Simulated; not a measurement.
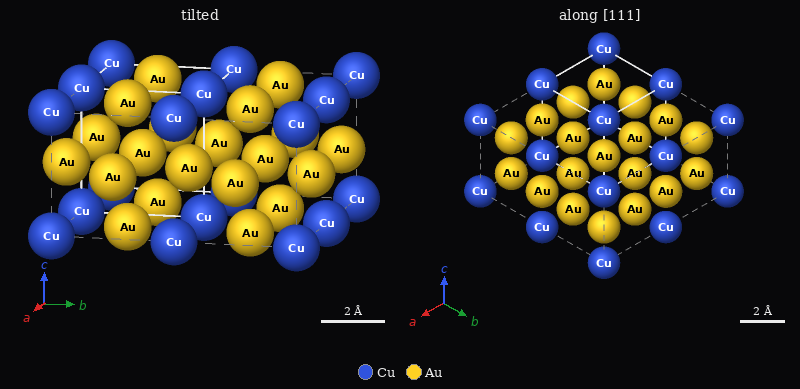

The image is a spheres-only drawing of a crystal, viewed slightly off an axis and along [111]. The solid box is one conventional unit cell, and 2×2×1 cells are shown. Cell: a = 4.006 Å, b = 4.006 Å, c = 4.006 Å, α = 90.00°, β = 90.00°, γ = 90.00°.

Describe the arrangement of the atoms.

The material is CuAu3. The atoms follow space group Pm-3m (No. 221); the Bravais lattice is primitive cubic. Its structure type: Cu₃Au (L1₂) type. In the cell are 1 Cu, 3 Au, which makes 1 formula unit. Cu is linked to twelve Au in a cuboctahedral arrangement at about 2.8 Å. Each Au atom is coordinated by eight Au and four Cu in a cuboctahedral arrangement (about 2.8 Å to Au, 2.8 Å to Cu).

The initial geometry was a structure as deposited in the Crystallography Open Database. The cell was then strained or its atoms displaced on purpose. It was run through an electronic-structure code as a DFT input.

At this level of theory the run's own cell isn't at rest (stretched, at -9 GPa), so its distances can differ from those at equilibrium, the more so the softer the solid.

Run time: the run behind this (4 atoms in its input) needed 2.9 min of wall time on one thread of Arm Neoverse N1, with a peak memory of 0.68 GiB. Command: `dft run input.yaml --threads 1 --pin off --max-ram 4096MiB --backend cpu --events-out ev --progress --plain --runs-dir out`. The host was shared with other jobs. The program was a development build.
